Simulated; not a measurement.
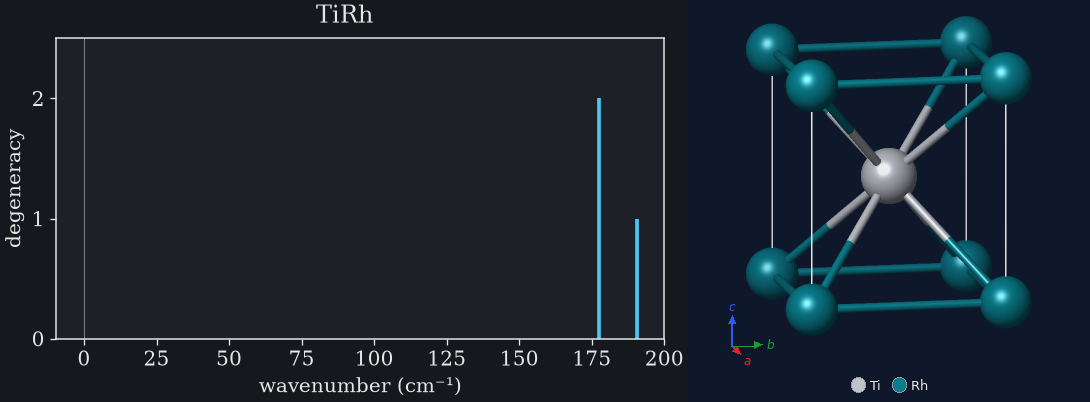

The plot gives the computed zone-centre optical phonon frequencies (the three acoustic modes are left out) for TiRh, space group P4/mmm (No. 123). The conventional cell is drawn beside the plot.

The given structure:
```xyz
2
Lattice="2.9227 0.0000 0.0000 0.0000 2.9227 0.0000 0.0000 0.0000 3.3636" Properties=species:S:1:pos:R:3 pbc="T T T"
Ti    1.4614    1.4614    1.6818
Rh    0.0000    0.0000    0.0000
```

How it was computed, with an electronic-structure code: harmonic phonon frequencies at the zone centre with atoms at rest in the given cell, without the long-range term of polar modes, the three translations left out, imaginary frequencies are negative; plane waves with PAW datasets, Γ-centred k mesh. Level: LDA, no spin polarisation.

- wave cutoff: 420 eV
- k mesh: 14×14×12
- occupations: Fermi–Dirac
- smearing width: 0.15 eV
- volume relative to the relaxed cell: 1.02
- phonon method: linear response

> Are there unstable modes?

No frequency is imaginary, so the structure is stable to these displacements (zone-boundary modes weren't tested here).

> Where does the highest mode lie?

The highest mode lies at 190.5 cm⁻¹.

> List the optical modes with their degeneracies.

177.5 (×2), 190.5 cm⁻¹.

Keep in mind: metal sensitive to the k mesh.

Cost: the LDA phonon run behind this took 1.8 min of wall time on one thread of Arm Neoverse V1, with a peak memory of 1 GiB. Launch command: `dft run input.yaml --threads 1 --pin off --max-ram 3072MiB --backend cpu --events-out ev --progress --plain --runs-dir out`. The host was shared, so the time is rough. The program was a development build.
